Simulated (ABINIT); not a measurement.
# LiMoO2 (R-3m) in ABINIT: reference runs

Aim: a first look at LiMoO2 with PBE, on the cell as given and on a disturbed one.

Program: ABINIT 10.8.3 (patched build). These are calculated values, not measurements. Logs are shortened: lines on timing, memory, paths and dates and some standing lists are left out, and cuts for length are marked. The log counts tension as positive stress, the text compression.

### 1 Starting point

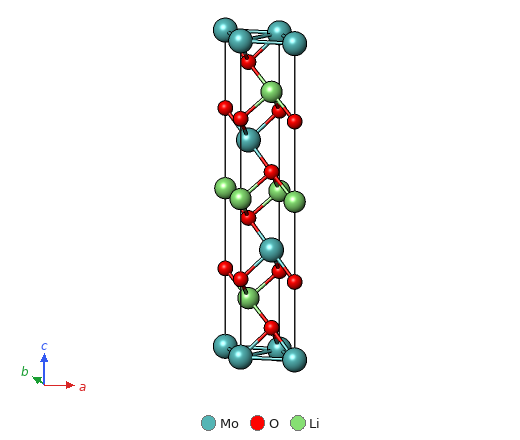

The structure, seen slightly off an axis (molybdenum teal, oxygen red, lithium green).

The cell comes from a database or a generator and needn't be the stable form of this composition.

### 2 Single point, PBE

run.abi reads:

```
pp_dirpath "./"
pseudos "Mo.GGA_PBE-JTH.xml, O.GGA_PBE-JTH.xml, Li.GGA_PBE-JTH.xml"

structure "poscar:POSCAR"
natom 4

ecut 625.861884 eV
pawecutdg 45.0

kptopt 1
ngkpt 11 11 11
nshiftk 1
shiftk 0.0 0.0 0.0

ixc 11

nband 19
occopt 3
tsmear 0.05 eV

nstep 100
tolvrs 1.0e-9

iomode 3
prtwf 0
prtden 0
prteig 0
prtebands 0
enunit 2
```

POSCAR reads:

```
LiMoO2
1.0
    1.3846350788      0.7994194355      5.3498341490
   -1.3846350788      0.7994194355      5.3498341490
    0.0000000000     -1.5988388710      5.3498341490
Mo O Li
1 2 1
Direct
    0.0000000000      0.0000000000      0.0000000000  Mo
    0.7536067900      0.7536067900      0.7536067900  O
    0.2463932100      0.2463932100      0.2463932100  O
    0.5000000000      0.5000000000      0.5000000000  Li
```

Potentials or basis: JTH PAW PBE v2.0.

Started as:

```bash
> abinit run.abi > log 2>&1
```

run.abo:

```text
.Version 10.8.3 of ABINIT
 Symmetries : space group R-3 m (#166); Bravais hR (rhombohedral)
================================================================================
 Values of the parameters that define the memory need of the present run
     intxc =       0    ionmov =       0      iscf =      17    lmnmax =      18
     lnmax =       6     mgfft =      48  mpssoang =       3    mqgrid =    3001
     natom =       4  nloc_mem =       2    nspden =       1   nspinor =       1
    nsppol =       1      nsym =      12    n1xccc =       1    ntypat =       3
    occopt =       3   xclevel =       2
       mpw =        1288          nfft =      110592          nkpt =         146
 PAW method is used; the additional fine FFT grid is defined by:
   mgfftf=        64    nfftf =    262144
================================================================================
================================================================================

--------------------------------------------------------------------------------
------------- Echo of variables that govern the present computation ------------
--------------------------------------------------------------------------------
 -outvars: echo values of preprocessed input variables --------
            acell      1.0000000000E+00  1.0000000000E+00  1.0000000000E+00 Bohr
              amu      9.59400000E+01  1.59994000E+01  6.94100000E+00
             ecut      2.30000000E+01 Hartree
           enunit           2
                       outvar_i_n : Printing only first  50 k-points.
              ixc          11
                       outvar_i_n : Printing only first  50 k-points.
         kptrlatt       11    0    0      0   11    0      0    0   11
          kptrlen      5.75647838E+01
            natom           4
            nband          19
            ngfft          48      48      48
          ngfftdg          64      64      64
             nkpt         146
            nstep         100
             nsym          12
           ntypat           3
                       prtocc : prtvol=0, do not print more k-points.
           occopt           3
        pawecutdg      4.50000000E+01 Hartree
         pawxcdev           0
           prtden           0
        prtebands           0
           prteig           0
            prtwf           0
            rprim      2.6165810833E+00  1.5106837928E+00  1.0109721361E+01
                      -2.6165810833E+00  1.5106837928E+00  1.0109721361E+01
                       0.0000000000E+00 -3.0213675856E+00  1.0109721361E+01
          spgroup         166
           tolvrs      1.00000000E-09
           tsmear      1.83746611E-03 Hartree
            typat      1  2  2  3
           useylm           1
                       outvars : Printing only first  50 k-points.
           xangst      0.0000000000E+00  0.0000000000E+00  0.0000000000E+00
                      -2.3852410582E-17 -5.0526264331E-17  1.2095014020E+01
                      -1.4578933047E-17 -8.2242079943E-18  3.9544884268E+00
                       4.0638257391E-17 -2.8747558288E-17  8.0247512235E+00
            xcart      0.0000000000E+00  0.0000000000E+00  0.0000000000E+00
                      -4.5074523443E-17 -9.5480801751E-17  2.2856263987E+01
                      -2.7550190667E-17 -1.5541500712E-17  7.4729000948E+00
                       7.6795176704E-17 -5.4325011953E-17  1.5164582041E+01
             xred      0.0000000000E+00  0.0000000000E+00  0.0000000000E+00
                       7.5360679000E-01  7.5360679000E-01  7.5360679000E-01
                       2.4639321000E-01  2.4639321000E-01  2.4639321000E-01
                       5.0000000000E-01  5.0000000000E-01  5.0000000000E-01
            znucl       42.00000    8.00000    3.00000

================================================================================

 chkinp: Checking input parameters for consistency.

================================================================================
== DATASET  1 ==================================================================

--- !DatasetInfo
iteration_state: {dtset: 1, }
dimensions: {natom: 4, nkpt: 146, mband: 19, nsppol: 1, nspinor: 1, nspden: 1, mpw: 1288, }
cutoff_energies: {ecut:  23.0, pawecutdg:  45.0, }
electrons: {nelect:   2.90000000E+01, charge:   0.00000000E+00, occopt:   3.00000000E+00, tsmear:   1.83746611E-03, }
meta: {optdriver: 0, ionmov: 0, optcell: 0, iscf: 17, paral_kgb: 0, }
...

 Exchange-correlation functional for the present dataset will be:
  GGA: Perdew-Burke-Ernzerhof functional - ixc=11
  J.P.Perdew, K.Burke, M.Ernzerhof, PRL 77, 3865 (1996)

 Real(R)+Recip(G) space primitive vectors, cartesian coordinates (Bohr,Bohr^-1):
 R(1)=  2.6165811  1.5106838 10.1097214  G(1)=  0.1910891  0.1103253  0.0329716
 R(2)= -2.6165811  1.5106838 10.1097214  G(2)= -0.1910891  0.1103253  0.0329716
 R(3)=  0.0000000 -3.0213676 10.1097214  G(3)=  0.0000000 -0.2206506  0.0329716
 Unit cell volume ucvol=  2.3977186E+02 bohr^3
 Angles (23,13,12)=  2.87161192E+01  2.87161192E+01  2.87161192E+01 degrees

 Coarse grid specifications (used for wave-functions):

 getcut: wavevector=  0.0000  0.0000  0.0000  ngfft=  48  48  48
         ecut(hartree)=     23.000   => boxcut(ratio)=   2.10718

 Fine grid specifications (used for densities):

 getcut: wavevector=  0.0000  0.0000  0.0000  ngfft=  64  64  64
         ecut(hartree)=     45.000   => boxcut(ratio)=   2.00862

--- Pseudopotential description ------------------------------------------------
- pspini: atom type   1  psp file is ./Mo.GGA_PBE-JTH.xml
 Pseudopotential format is: paw10
 basis_size (lnmax)=  6 (lmn_size= 18), orbitals=   0   0   1   1   2   2
[... 60 lines left out ...]
- [  2.6165811,   1.5106838,  10.1097214, ]
- [ -2.6165811,   1.5106838,  10.1097214, ]
- [  0.0000000,  -3.0213676,  10.1097214, ]
lattice_lengths: [  10.55155,   10.55155,   10.55155, ]
lattice_angles: [ 28.716,  28.716,  28.716, ] # degrees, (23, 13, 12)
lattice_volume:   2.3977186E+02
convergence: {deltae: -9.663E-13, res2:  2.114E-10, residm:  8.103E-04, diffor: null, }
etotal    :  -1.08781867E+02
entropy   :   0.00000000E+00
fermie    :   3.42180097E-01
cartesian_stress_tensor: # hartree/bohr^3
- [ -1.54922352E-04,   0.00000000E+00,   0.00000000E+00, ]
- [  0.00000000E+00,  -1.54922353E-04,   0.00000000E+00, ]
- [  0.00000000E+00,   0.00000000E+00,  -1.21052833E-04, ]
pressure_GPa:   4.2258E+00
xred      :
- [  0.0000E+00,   0.0000E+00,   0.0000E+00, Mo]
- [  7.5361E-01,   7.5361E-01,   7.5361E-01,  O]
- [  2.4639E-01,   2.4639E-01,   2.4639E-01,  O]
- [  5.0000E-01,   5.0000E-01,   5.0000E-01, Li]
cartesian_forces: # hartree/bohr
- [ -0.00000000E+00,  -0.00000000E+00,  -0.00000000E+00, ]
- [ -8.22436578E-20,   1.06053466E-19,  -5.73332874E-04, ]
- [  8.22436578E-20,  -1.06053466E-19,   5.73332874E-04, ]
- [ -0.00000000E+00,  -0.00000000E+00,  -0.00000000E+00, ]
force_length_stats: {min:   0.00000000E+00, max:   5.73332874E-04, mean:   2.86666437E-04, }
...

 Integrated electronic density in atomic spheres:
 ------------------------------------------------
 Atom  Sphere_radius  Integrated_density
    1        2.20740         11.31812170
    2        1.41465          4.57697563
    3        1.41465          4.57697563
    4        1.60265          2.10131610

================================================================================

 ----iterations are completed or convergence reached----

 Mean square residual over all n,k,spin=   42.820E-08; max=  81.032E-05
 reduced coordinates (array xred) for    4 atoms
       0.000000000000      0.000000000000      0.000000000000
       0.753606790000      0.753606790000      0.753606790000
       0.246393210000      0.246393210000      0.246393210000
       0.500000000000      0.500000000000      0.500000000000
 rms dE/dt=  4.0986E-03; max dE/dt=  5.7962E-03; dE/dt below (all hartree)
    1       0.000000000000      0.000000000000      0.000000000000
    2       0.005796235601      0.005796235601      0.005796235601
    3      -0.005796235601     -0.005796235601     -0.005796235601
    4       0.000000000000      0.000000000000      0.000000000000

 cartesian coordinates (angstrom) at end:
    1      0.00000000000000     0.00000000000000     0.00000000000000
    2     -0.00000000000000    -0.00000000000000    12.09501402018081
    3     -0.00000000000000    -0.00000000000000     3.95448842681919
    4      0.00000000000000    -0.00000000000000     8.02475122350000

 cartesian forces (hartree/bohr) at end:
    1     -0.00000000000000    -0.00000000000000    -0.00000000000000
    2     -0.00000000000000     0.00000000000000    -0.00057333287380
    3      0.00000000000000    -0.00000000000000     0.00057333287380
    4     -0.00000000000000    -0.00000000000000    -0.00000000000000
 frms,max,avg= 2.3406217E-04 5.7333287E-04   0.000E+00  0.000E+00  0.000E+00 h/b

 cartesian forces (eV/Angstrom) at end:
    1     -0.00000000000000    -0.00000000000000    -0.00000000000000
    2     -0.00000000000000     0.00000000000000    -0.02948196174286
    3      0.00000000000000    -0.00000000000000     0.02948196174286
    4     -0.00000000000000    -0.00000000000000    -0.00000000000000
 frms,max,avg= 1.2035960E-02 2.9481962E-02   0.000E+00  0.000E+00  0.000E+00 e/A
 length scales=  1.000000000000  1.000000000000  1.000000000000 bohr
              =  0.529177210544  0.529177210544  0.529177210544 angstroms
 Fermi (or HOMO) energy (hartree) =   0.34218   Average Vxc (hartree)=  -0.43340
 Eigenvalues (hartree) for nkpt= 146  k points:
 kpt#   1, nband= 19, wtk=  0.00075, kpt=  0.0000  0.0000  0.0000 (reduced coord)
  -1.94154   -1.31898   -0.99376   -0.96506   -0.96506   -0.40691   -0.36529    0.04391
   0.15510    0.15510    0.19469    0.23609    0.23609    0.27554    0.32290    0.32290
   0.44460    0.44460    0.49995
      occupation numbers for kpt#   1
   2.00000    2.00000    2.00000    2.00000    2.00000    2.00000    2.00000    2.00000
   2.00000    2.00000    2.00000    2.00000    2.00000    2.00000    1.99994    1.99994
   0.00000    0.00000    0.00000
 prteigrs : prtvol=0 or 1, do not print more k-points.

 Fermi (or HOMO) energy (eV) =   9.31119   Average Vxc (eV)= -11.79350
 Eigenvalues (   eV  ) for nkpt= 146  k points:
 kpt#   1, nband= 19, wtk=  0.00075, kpt=  0.0000  0.0000  0.0000 (reduced coord)
 -52.83187  -35.89134  -27.04171  -26.26070  -26.26070  -11.07253   -9.93994    1.19498
   4.22047    4.22047    5.29784    6.42443    6.42443    7.49795    8.78651    8.78651
  12.09826   12.09826   13.60435
 prteigrs : prtvol=0 or 1, do not print more k-points.

--- !EnergyTerms
iteration_state     : {dtset: 1, }
comment             : Components of total free energy in Hartree
kinetic             :  2.66206278671740E+01
hartree             :  2.44236495977418E+01
xc                  : -1.04898626443387E+01
Ewald energy        : -8.33497318628557E+01
psp_core            :  5.15409879942771E+00
local_psp           : -7.78097155222260E+01
PAW spherical_terms :  6.66932519752217E+00
internal            : -1.08781608567555E+02
'-kT*entropy'       : -2.59911493947259E-04
total_energy        : -1.08781868479049E+02
total_energy_eV     : -2.96010543974290E+03
...

--- !EnergyTermsDC
iteration_state     : {dtset: 1, }
comment             : '"Double-counting" decomposition of free energy'
band_energy         : -1.13815158721358E+01
Ewald energy        : -8.33497318628557E+01
psp_core            :  5.15409879942771E+00
xc_dc               : -2.12653419032995E+01
PAW spherical_terms :  2.06088328898372E+00
internal            : -1.08781607549880E+02
'-kT*entropy'       : -2.59911493947259E-04
total_energy_dc     : -1.08781867461373E+02
total_energy_dc_eV  : -2.96010541205055E+03
...

--- !EnergyTermsWithPAWCore
iteration_state     : {dtset: 1, }
comment             : 'Components of total free energy, including PAW core contributions'
Total energy        : -4.20718109065983E+03
Total energy DC     : -4.20718108964215E+03
Total energy (eV)   : -1.14483229664732E+05
Total energy DC (eV): -1.14483229637040E+05
...

 Cartesian components of stress tensor (hartree/bohr^3)
  sigma(1 1)= -1.54922352E-04  sigma(3 2)=  0.00000000E+00
  sigma(2 2)= -1.54922353E-04  sigma(3 1)=  0.00000000E+00
  sigma(3 3)= -1.21052833E-04  sigma(2 1)=  0.00000000E+00

-Cartesian components of stress tensor (GPa)         [Pressure=  4.2258E+00 GPa]
- sigma(1 1)= -4.55797295E+00  sigma(3 2)=  0.00000000E+00
- sigma(2 2)= -4.55797299E+00  sigma(3 1)=  0.00000000E+00
- sigma(3 3)= -3.56149730E+00  sigma(2 1)=  0.00000000E+00

== END DATASET(S) ==============================================================
================================================================================

 -outvars: echo values of variables after computation  --------
            acell      1.0000000000E+00  1.0000000000E+00  1.0000000000E+00 Bohr
           etotal     -1.0878186746E+02
            fcart     -0.0000000000E+00 -0.0000000000E+00 -0.0000000000E+00
                      -8.2243657782E-20  1.0605346642E-19 -5.7333287380E-04
                       8.2243657782E-20 -1.0605346642E-19  5.7333287380E-04
                      -0.0000000000E+00 -0.0000000000E+00 -0.0000000000E+00
            rprim      2.6165810833E+00  1.5106837928E+00  1.0109721361E+01
                      -2.6165810833E+00  1.5106837928E+00  1.0109721361E+01
                       0.0000000000E+00 -3.0213675856E+00  1.0109721361E+01
           strten     -1.5492235182E-04 -1.5492235318E-04 -1.2105283286E-04
                       0.0000000000E+00  0.0000000000E+00  0.0000000000E+00
           xangst      0.0000000000E+00  0.0000000000E+00  0.0000000000E+00
                      -2.3852410582E-17 -5.0526264331E-17  1.2095014020E+01
                      -1.4578933047E-17 -8.2242079943E-18  3.9544884268E+00
                       4.0638257391E-17 -2.8747558288E-17  8.0247512235E+00
             xred      0.0000000000E+00  0.0000000000E+00  0.0000000000E+00
                       7.5360679000E-01  7.5360679000E-01  7.5360679000E-01
                       2.4639321000E-01  2.4639321000E-01  2.4639321000E-01
                       5.0000000000E-01  5.0000000000E-01  5.0000000000E-01
 Calculation completed.
```

It took 6.8 min on 1 thread of Arm Neoverse V1, shared host; peak memory 0.29 GiB.

What came out:

```yaml
Free_energy: -2960.1054 eV
Pressure: 4.2 GPa
Largest_force: 0.029 eV/Å
Band_gap_on_the_k_mesh: none (metal or under the smearing width)
Valence_electrons_inside_the_program's_atomic_spheres: Mo 11.32; O 4.58; Li 2.10
```

Forces in eV/Å, atoms in the order of the input:
```
Mo   0.000  0.000  0.000
O    0.000  0.000 -0.029
O    0.000  0.000  0.029
Li   0.000  0.000  0.000
```

Levels at points of the mesh, in eV from the Fermi level:
```tsv
k point	band 10	band 11	band 12	band 13	band 14	band 15	band 16	band 17	band 18	band 19
(0.00, 0.00, 0.00)	-5.09	-4.01	-2.89	-2.89	-1.81	-0.52	-0.52	2.79	2.79	4.29
```

Caveat: an odd number of electrons without spin polarisation forces a metal; a magnetic or distorted state may lie lower.

### 3 Single point, PBE (atoms moved at random, drawn with an rms of 0.05 Å)

run.abi reads:

```
# Pseudopotentials
pp_dirpath "./"
pseudos "Mo.GGA_PBE-JTH.xml, O.GGA_PBE-JTH.xml, Li.GGA_PBE-JTH.xml"

# Structure
acell 5.5836378068 5.5836378068 5.5836378068 Angstrom
rprim
     0.2479808194     0.1431717929     0.9581270015
    -0.2479808194     0.1431717929     0.9581270015
     0.0000000000    -0.2863435857     0.9581270015
ntypat 3
znucl 42 8 3
natom 4
typat 1 2 2 3
xred
     0.0230770000    -0.0112760000    -0.0054820000
     0.7426770000     0.7580080000     0.7684360000
     0.2630730000     0.2431470000     0.2359170000
     0.4536550000     0.5297830000     0.5194410000
chkprim 0
chksymtnons 0
tolsym 1.0e-6

# Plane-wave basis
ecut 23.0
pawecutdg 45.0

# k points
kptopt 1
ngkpt 11 11 11
nshiftk 1
shiftk 0.0 0.0 0.0

# Exchange and correlation
ixc 11

# Bands and occupations
nband 19
occopt 3
tsmear 0.00183747

# SCF cycle
nstep 100
tolvrs 1.0e-9

# Output
iomode 3
prtwf 0
prteig 0
prtebands 0
enunit 1
prtden 1
prtvha 1
prtvclmb 1
prtpot 1
```

Potentials or basis: JTH PAW PBE v2.0.

Started as:

```bash
> abinit run.abi > log 2>&1
```

Run time: 30 min. Hardware: 1 thread of Arm Neoverse V1, shared host; peak memory 0.67 GiB.

The run converged. Its results:

```
Free energy                                           : -2960.0534 eV
Pressure                                              : 3.3 GPa
Largest force                                         : 0.797 eV/Å
Band gap on the k mesh                                : none (metal or under the smearing width)
Valence electrons inside the program's atomic spheres : Mo 11.31; O 4.57; Li 2.11
```

Forces in eV/Å, atoms in the order of the input:
```
Mo  -0.674 -0.285 -0.317
O    0.486  0.381 -0.234
O   -0.018 -0.179  0.483
Li   0.205  0.083  0.068
```

Stress tensor (GPa, compression positive):
```
5.40 1.31 2.90
1.31 2.71 2.99
2.90 2.99 1.73
```

Levels at points of the mesh, in eV from the Fermi level:
| k point | band 10 | band 11 | band 12 | band 13 | band 14 | band 15 | band 16 | band 17 | band 18 | band 19 |
| --- | --- | --- | --- | --- | --- | --- | --- | --- | --- | --- |
| (0.00, 0.00, 0.00) | -4.93 | -3.91 | -2.85 | -2.83 | -1.86 | -0.62 | -0.38 | 2.54 | 2.87 | 4.33 |

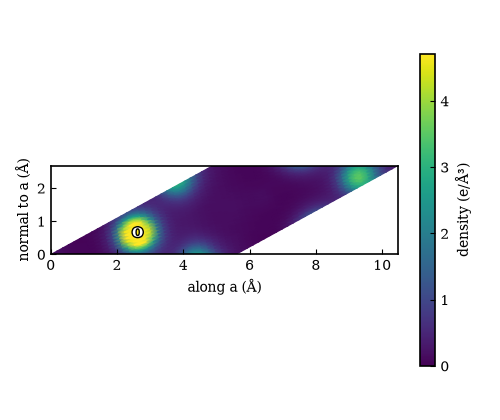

Electron density as the program wrote it (valence pseudo-density with compensation charges) in the ac plane at y = 0.243 (fractional), which holds O.

Caveat: an odd number of electrons without spin polarisation forces a metal; a magnetic or distorted state may lie lower.
